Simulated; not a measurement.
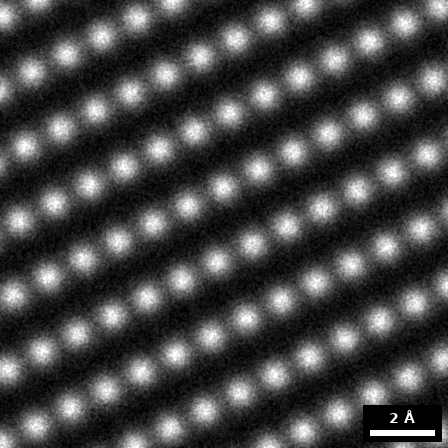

An image along [210] of one of the structures below (computed or model cells, partly hypothetical, each in its standard cell). Simulated as the projected potential of neutral atoms (B = 0.5 Å²) blurred by a 0.50 Å probe, the thin-sample limit of integrated differential phase contrast. Shot noise was added.

A. Rh
Space group P6_3/mmc (No. 194). a = 2.743 Å, b = 2.743 Å, c = 4.418 Å, α = 90.00°, β = 90.00°, γ = 120.00°
| atom | site | symmetry | x | y | z |
| --- | --- | --- | --- | --- | --- |
| Rh | 2c | -6m2 | 0.3333 | 0.6667 | 0.2500 |

B. Co
Space group Pm-3n (No. 223). a = 4.498 Å, b = 4.498 Å, c = 4.498 Å, α = 90.00°, β = 90.00°, γ = 90.00°
```json
{"atom": "Co", "site": "2a", "symmetry": "m-3.", "x": "0.0000", "y": "0.0000", "z": "0.0000"}
{"atom": "Co", "site": "6c", "symmetry": "-4m.2", "x": "0.2500", "y": "0.0000", "z": "0.5000"}
```

C. Co
Space group Fd-3m:1 (No. 227). a = 5.139 Å, b = 5.139 Å, c = 5.139 Å, α = 90.00°, β = 90.00°, γ = 90.00°
```
atom  site  symmetry       x       y       z
  Co    8b      -43m  0.2500  0.2500  0.7500
```

D. Co
Space group P6_3/mmc (No. 194). a = 2.458 Å, b = 2.458 Å, c = 3.961 Å, α = 90.00°, β = 90.00°, γ = 120.00°
| atom | site | symmetry | x | y | z |
| --- | --- | --- | --- | --- | --- |
| Co | 2c | -6m2 | 0.3333 | 0.6667 | 0.2500 |

Q: Which of them gives this image?

D, Co. Along [210] the projected cells are A 1.37 × 2.21 Å, 90°; B 2.01 × 4.50 Å, 90°; C 1.15 × 1.41 Å, 114°; D 1.23 × 1.98 Å, 90°. The image repeats as D does.

Structure D: coordinates from a relaxation with DFT, PBE, plane waves (420 eV) with PAW, scalar-relativistic.

Cost: 4 timed runs behind this (inputs of 2 to 8 atoms) took 5.6 s to 1.7 min of wall time each, on 1 to 4 threads of various Arm Neoverse and Intel Xeon processors (where recorded). Of these: PBE relaxation, 22 s on one thread. Some hosts were shared with other jobs. The program was a development build.
